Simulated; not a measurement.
System: ZnS, space group P6_3mc (No. 186).

Starting cell:
```xyz
8
Lattice="-3.8067 0.0000 0.0000 -1.9034 -3.2967 0.0000 0.0000 0.0000 12.4915" Properties=species:S:1:pos:R:3 pbc="T T T"
Zn   -1.9034   -1.0989   11.3228
Zn   -1.9034   -1.0989    5.0771
Zn   -3.8067   -2.1978    1.9542
Zn   -3.8067   -2.1978    8.2000
S    -1.9034   -1.0989    1.1687
S    -1.9034   -1.0989    7.4144
S    -3.8067   -2.1978    4.2915
S    -3.8067   -2.1978   10.5373
```

Computed with an electronic-structure code: rigid slide of a crystal across a plane by tilting cell vector c, one fault a cell, unrelaxed, by plane-wave density functional theory with PAW datasets, free energies less that of the undisturbed cell; scalar-relativistic. Level: r2SCAN, no spin polarisation.

- wave cutoff: 500 eV
- k mesh: 7×7×2
- occupations: Gaussian
- smearing width: 0.05 eV
- k shift: (0, 0, 0) (mesh steps)
- start: relaxed
- height of the cut: 0 (fraction of cell vector c)
- slip vector: (1, 1) (multiples of cell vectors a and b)

What does the calculation give for the fault energy, shear traction and gap on the k mesh against slip? The slip takes the values 0.0000, 0.0833, 0.1667, 0.2500, 0.3333, 0.4167, 0.5000, 0.5833, 0.6667, 0.7500, 0.8333, 0.9167.

The highest fault energy among the points, a lower bound to the barrier to rigid slip along this vector, is 1400 mJ/m² at slip 0.333; a local minimum of 906 mJ/m² at slip 0.583 lies on this line, which needn't make it a metastable fault. The shear traction goes from 0.00 GPa at slip 0.0000 to −4.35 GPa at 0.9167, not monotonically, with a high of 10.37 GPa at 0.1667 and a low of −7.28 GPa at 0.8333. The gap on the k mesh stays open and runs from 2.776 eV at slip 0.0000 to 2.700 eV at 0.9167, with its least value, 1.723 eV, at 0.3333. The spacing at cut is 2.34 Å.

```
slip (fraction of the slip vector)  fault energy (mJ/m²)  shear traction (GPa)  gap on the k mesh (eV)
                            0.0000                   0.0                  0.00                   2.776
                            0.0833                 136.6                  5.26                   2.649
                            0.1667                 580.8                 10.37                   2.353
                            0.2500                1149.7                  8.79                   1.935
                            0.3333                1402.6                  0.00                   1.723
                            0.4167                1231.6                 -4.88                   1.864
                            0.5000                 989.6                 -3.23                   2.062
                            0.5833                 906.3                  0.05                   2.150
                            0.6667                 932.2                  0.00                   2.166
                            0.7500                 813.2                 -4.72                   2.228
                            0.8333                 456.5                 -7.28                   2.484
                            0.9167                 119.7                 -4.35                   2.700
```

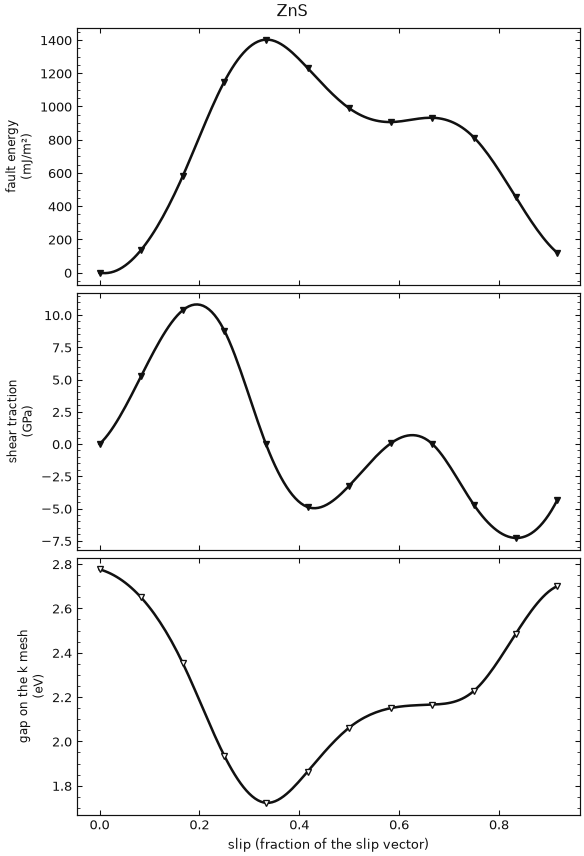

Caveats: odd k mesh can miss points on the zone edge.

Cost: 12 of the runs behind this (r2SCAN single point; inputs of 8 atoms) took 11 to 36 s of wall time each (median 24 s), on 2 threads of Arm Neoverse V2. Launch command: `dft run input.yaml --threads 2 --pin off --max-ram 5120MiB --backend cpu --events-out ev --progress --plain --runs-dir out`. The hosts were shared, and the program was a development build.
